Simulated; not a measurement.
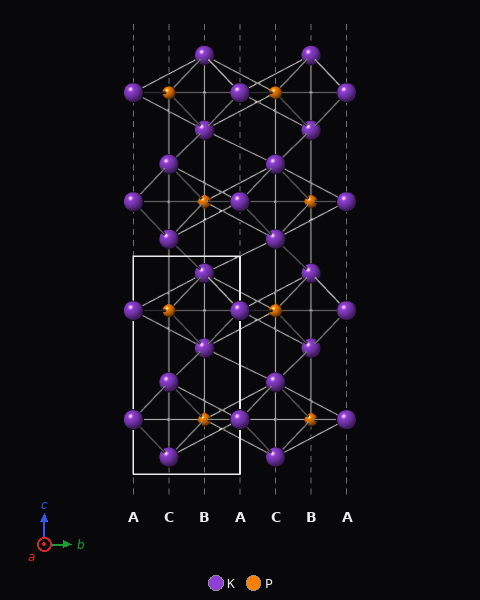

Projection along an edge of the hexagonal mesh, stacking direction c upwards. The dashed lines mark the three columns A (0, 0), B (1/3, 2/3) and C (2/3, 1/3). The sequence starts with the first layer at or above the cell's origin.

System K3P (space group P6_3/mmc, No. 194); source of the atomic positions: the end point of a relaxation with the program, DFT, PBE, plane waves, PAW.

**List the layers of one repeat.**

K(C) – K(A)+P(B) – K(C) – K(B) – K(A)+P(C) – K(B) (six layers in 10.14 Å).

**How are the P layers alone stacked?**

P layers alone: BC, the hexagonal close-packed type.

**Which positions between or in the P layers do the other atoms fill?**

K: four tetrahedral sites and two in-plane triangular sites, counted in one hexagonal cell.

Run time: the PBE relaxation behind this (8 atoms in its input) needed 12 s (wall time) on 2 threads of AMD EPYC 7R13 (Zen 3), with a peak memory of 0.71 GiB. The host was shared, so the time is rough. The program was a development build.
